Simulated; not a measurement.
Geometry relaxation of TaN (part 1 of 3)

System: TaN (slab, 8 atoms in the cell).
Method: DFT r2SCAN, scalar-relativistic, plane waves, PAW, no spin polarisation.

The structure derives from an entry of the Crystallography Open Database. The input holds or restrains some coordinates. It belongs to a series of runs on one base structure; here: clean slab, lower half held. Figures and captions count atoms from 1; the log counts them from 0 in places.

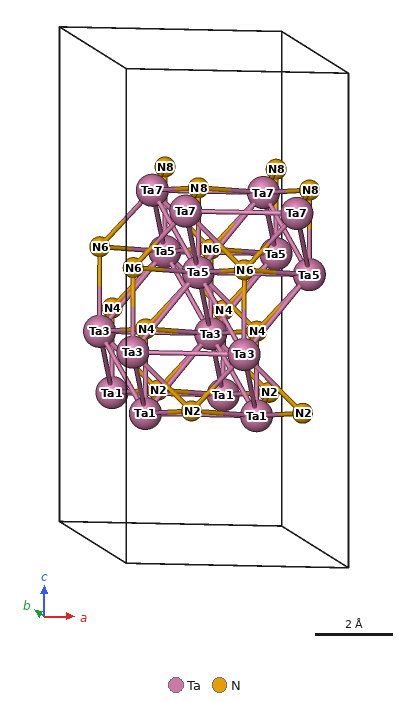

**Figure 1.** The structure as given in the input (ball-and-stick view of the 2 × 2 repeat of the cell, with the vacuum cut short, seen slightly off an axis; atoms are numbered from 1 in the order of the input). An atom can appear more than once, as a periodic image.

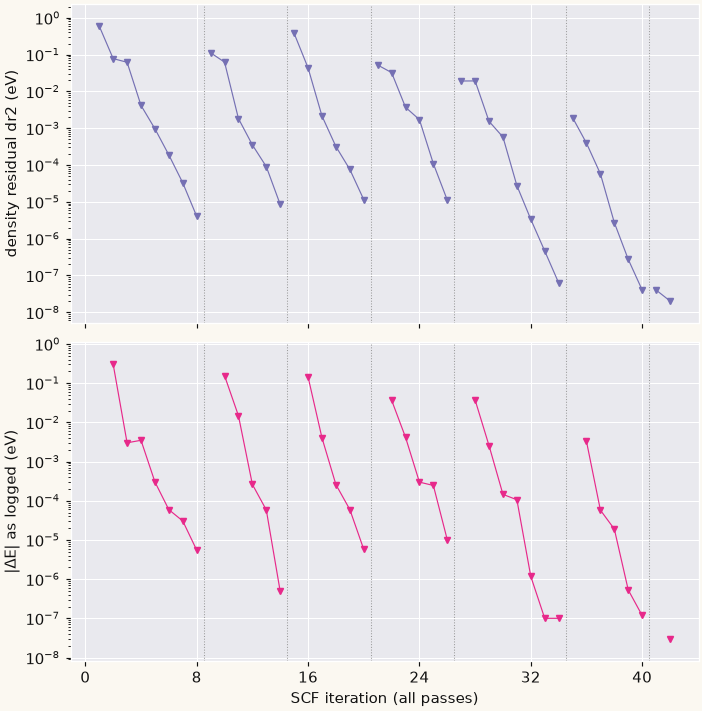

**Figure 2.** Convergence of the self-consistent field: density residual dr2 and size of the energy change against the SCF iteration. Dotted lines part the SCF passes that the log prints in full.

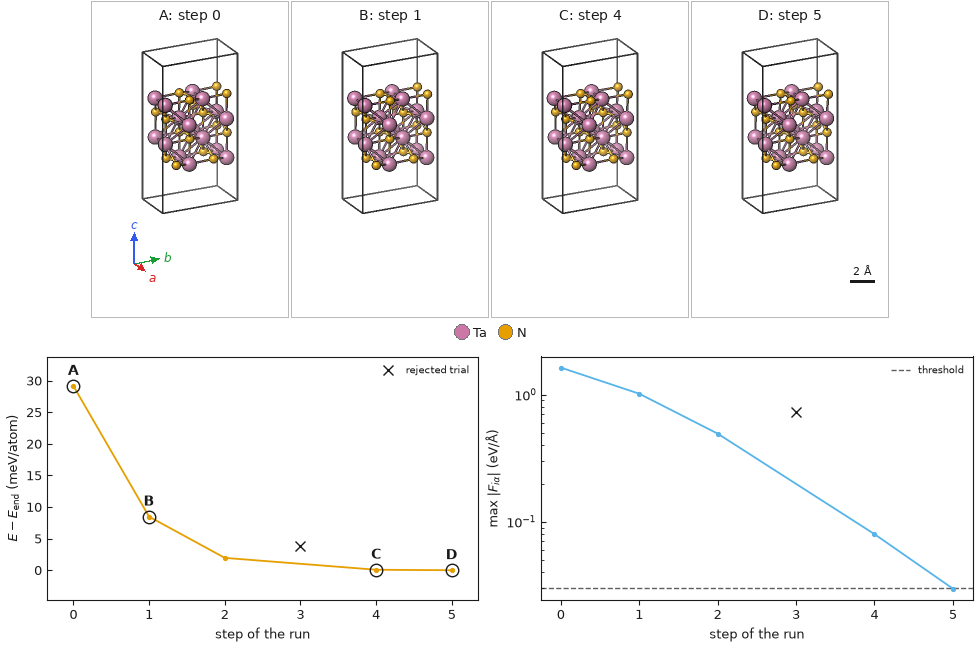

**Figure 3.** Frames of the restrained relaxation (ball-and-stick view of the 2 × 2 repeat of the cell, with the vacuum cut short, seen slightly off an axis) above the curves, on which the letters mark them (the first geometry is step 0 here and step 1 in the log).

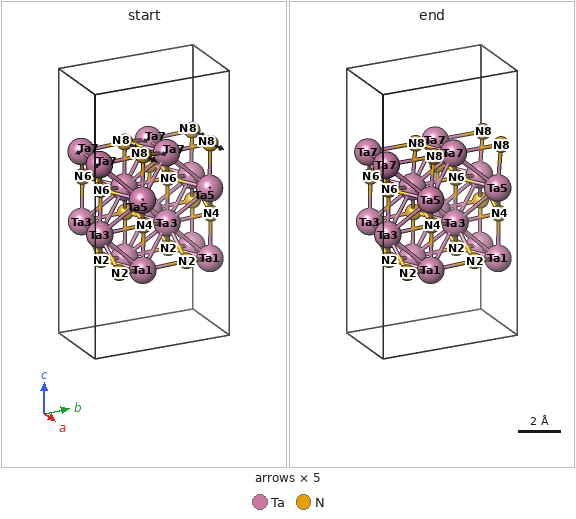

**Figure 4.** Before (left) and after (right) the restrained relaxation, at one scale (ball-and-stick view of the 2 × 2 repeat of the cell, with the vacuum cut short, seen slightly off an axis). The black arrows give the displacements, magnified 5 times. Over 5 geometry steps the energy falls by 29.2 meV per atom. The largest force component left free by the constraints goes from 1.6 to 0.03 eV/Å. The line search rejected the trial step at point 3 (counted from 0) and went back. N8 moves most: 0.16 Å. By element the largest moves are N 0.16 Å, Ta 0.06 Å. The cell doesn't change. Among the contacts that change: Ta7–N8 2.226 → 2.418 Å, Ta5–N8 2.226 → 2.140 Å, Ta5–Ta7 2.936 → 2.873 Å, Ta3–Ta5 2.936 → 2.953 Å. Among the angles that change: Ta7–N8–Ta7 82.5° → 90.1°, Ta5–N8–Ta7 82.5° → 85.9°, Ta7–N8–Ta7 135.2° → 132.6°. (Atoms are counted from 1 in the order of the input.)

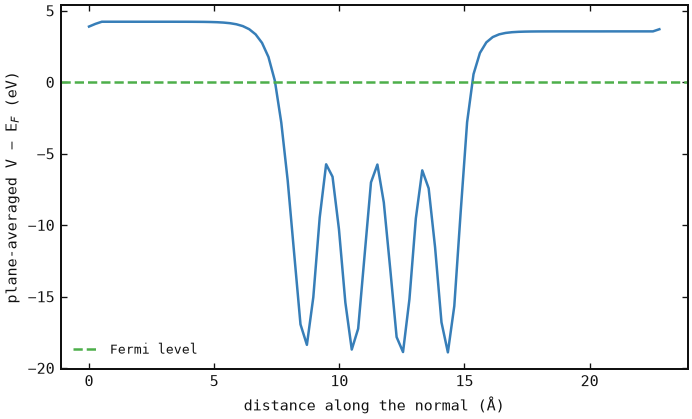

**Figure 5.** Plane average of the electrostatic potential energy of an electron across the cell, from the Fermi level. The vacuum level lies 3.55 eV above the Fermi level on the upper side and 4.22 eV on the lower.

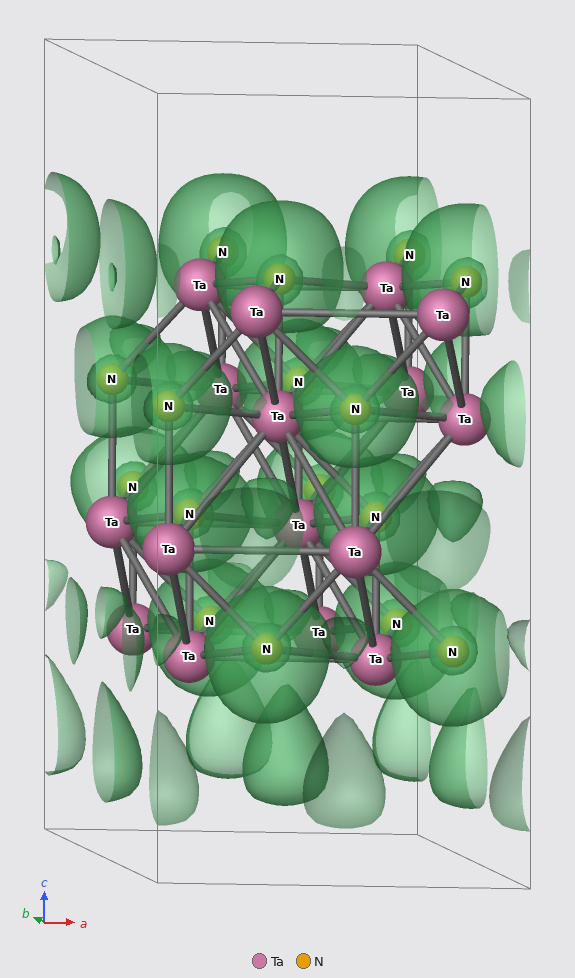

**Figure 6.** Isosurface of the ELF at 0.6 (green), seen slightly off an axis. Only the valence region is drawn (cores and ρ < 0.01 e/Å³ removed). Sticks mark near contacts. Profiles from the grid: Ta–N (2.07 Å): the ELF is about 0.30 at the midpoint; a polar contact without a shared pair, in a metal. Ta–Ta (2.87 Å): the ELF is about 0.30 at the midpoint; no localised pair between them. In a PAW calculation such maps are meaningful between the atoms, not at the nuclei.

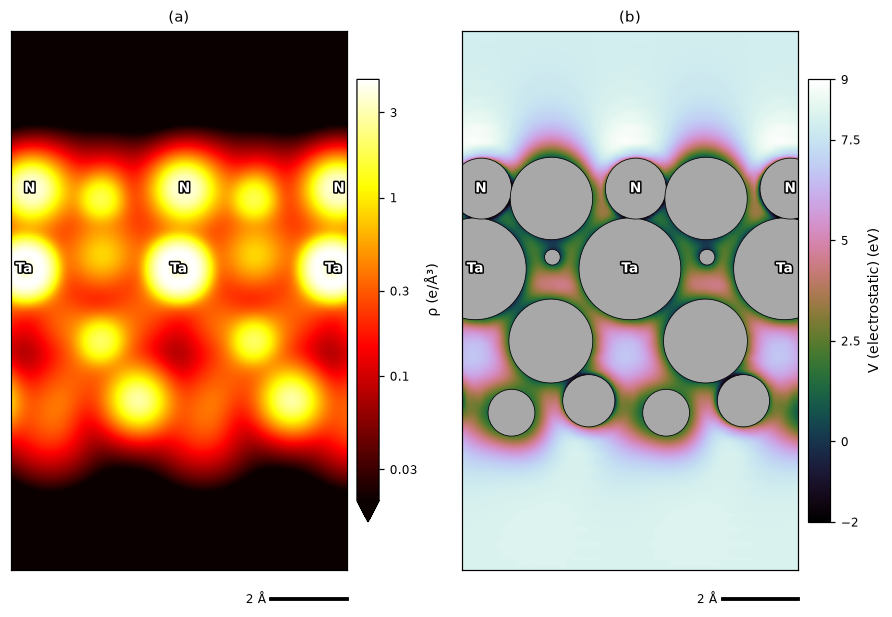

**Figure 7.** (a) valence pseudo-density; (b) electrostatic potential (local pseudopotential plus Hartree) felt by an electron on the (100) plane of the calculation cell, a cut from vacuum to vacuum. Grey discs, where drawn, cover atomic cores. Ta–N (2.14 Å): ρ at the midpoint is about 0.66 e/Å³. The density dies away to nearly zero in the vacuum.

The input that produced these results follows, with the program's output.

Input file
```yaml
crystal:
  lattice:
    - [2.9361543272, 0.0, 0.0]
    - [-1.4680771636, 3.8453577038, 0.0]
    - [0.0, 0.0, 23.0403695336]
  atoms:
    - { symbol: Ta, position: [0.4321940916, 0.8643881833, 0.3689176941] }
    - { symbol: "N", position: [0.71863291, 0.4372658199, 0.3827158316] }
    - { symbol: Ta, position: [0.1508270016, 0.3016540032, 0.4517065189] }
    - { symbol: "N", position: [0.4372658199, 0.8745316399, 0.4655046563] }
    - { symbol: Ta, position: [0.8694599116, 0.7389198231, 0.5344953437] }
    - { symbol: "N", position: [0.1558987299, 0.3117974598, 0.5482934811] }
    - { symbol: Ta, position: [0.5880928215, 0.1761856431, 0.6172841684] }
    - { symbol: "N", position: [0.8745316399, 0.7490632797, 0.6310823059] }
basis:
  ecutwfc: 500
kpoints:
  mp_grid: { grid: [10, 8, 1] }
hamiltonian:
  xc: r2scan
scf:
  occupations: { method: gaussian, width: 0.1 }
output:
  forces: true
  eigenvalues: true
  write_density: true
  write_potential: true
  elf: true
  volumetric_format: npy
relax:
  adjacent_minimum: "off"
  f_tol: 0.03
  max_steps: 70
  constraints: [{ sites: [0, 1, 2, 3] }]
efield:
  axis: 3
  dipole_correction: true
  ramp_width: 0.04
```

Launch command:
```bash
dft run input.yaml --threads 2 --pin off --max-ram 5120MiB --backend cpu --events-out ev --progress --plain --runs-dir out
```

Log
```
Warning: crystal.symmetry: narrowed to the stabiliser of the k-point mesh — unitary ops 2 → 1; excluded 1 operation that carries a point of the 10×8×1 mesh (shift [0, 0, 0]) off the mesh (the run samples exactly the mesh kpoints.mp_grid names, as under crystal.symmetry.detect: false, and its converged state has the mesh's symmetry, not the crystal's; ε∞, the Born charges and the force constants of a linear response (`dielectric:` by the response, `phonons.method: dfpt`) are averaged over those of the crystal's operations that the state keeps within a tolerance, where `mesh_tensors`, `unaveraged_element` or `gamma_mean_max_change_ev_ang2` stands beside them; a row that `dielectric.field_direction` solves alone is averaged likewise, with nothing beside; a Γ-centred mesh of equal divisions is mapped onto itself by every operation and keeps the whole group, as does a half-shifted one under kpoints.further_shifts: images)
Engine: dft, x86_64-unknown-linux-gnu
Pseudopotentials: kind: paw
Pseudopotential: Ta, paw, valence charge 13, recommended cutoff 500 eV (meta_gga), Ta.paw
Pseudopotential: N, paw, valence charge 5, recommended cutoff 500 eV (meta_gga), N.paw
Functional definition: r2SCAN
  parameter k0 = 0.174
  parameter k1 = 0.065
  parameter a1 = 4.9479
  exchange = r2scan_x(k0 = k0, k1 = k1, a1 = a1)
  correlation = r2scan_c
Crystal: 8 atoms, lattice volume = 260.139 Å³
Basis set: ecut = 500 eV, 6643 PW (Γ), exchange–correlation on 96×128×720 points (64 copies of the dense FFT grid, shifted against one another)
Bands: 44, of which v1, the nominal top of the filled ones, is band 36 counted from 1 (35 counted from 0)
Symmetry: 1 space group operations
k-points: 42 of 80 (time reversal used)
Non-local potential: Ta, projectors of the file, l = 0: 3, l = 1: 2, l = 2: 2, l = 3: 1
Non-local potential: N, projectors of the file, l = 0: 2, l = 1: 2, l = 2: 1
PAW form: soft (Blöchl's): semilocal exchange-correlation on the pseudo side does not see the compensation charge
PAW frozen core: Ta, regenerated for the run's functional (the file was generated under x = pbe(κ = 0.804, μ = 0.2195149727645171), c = pbe(β = 0.06672455060314922))
PAW frozen core: N, regenerated for the run's functional (the file was generated under x = pbe(κ = 0.804, μ = 0.2195149727645171), c = pbe(β = 0.06672455060314922))
PAW one-centre angular grid: Ta, 590 points (default); XC on 160 Gauss nodes
PAW one-centre angular grid: N, 302 points (default); XC on 160 Gauss nodes
Initial density: superposition of atomic densities (neutral atoms: chi_scale 0, normalization atom), corrected by the library's trained network
Initial wavefunctions: pseudopotential atomic-orbital guess
Functional: x = r2scan, c = r2scan; τ floored in thin density (d = 2e-4 eV/Å³)
```

A run of the r2SCAN relaxation behind this (8 atoms in its input) needed 7 min of wall time on 2 threads of Arm Neoverse V2, with a peak memory of 1.3 GiB. The host was shared with other jobs. The program was a development build.
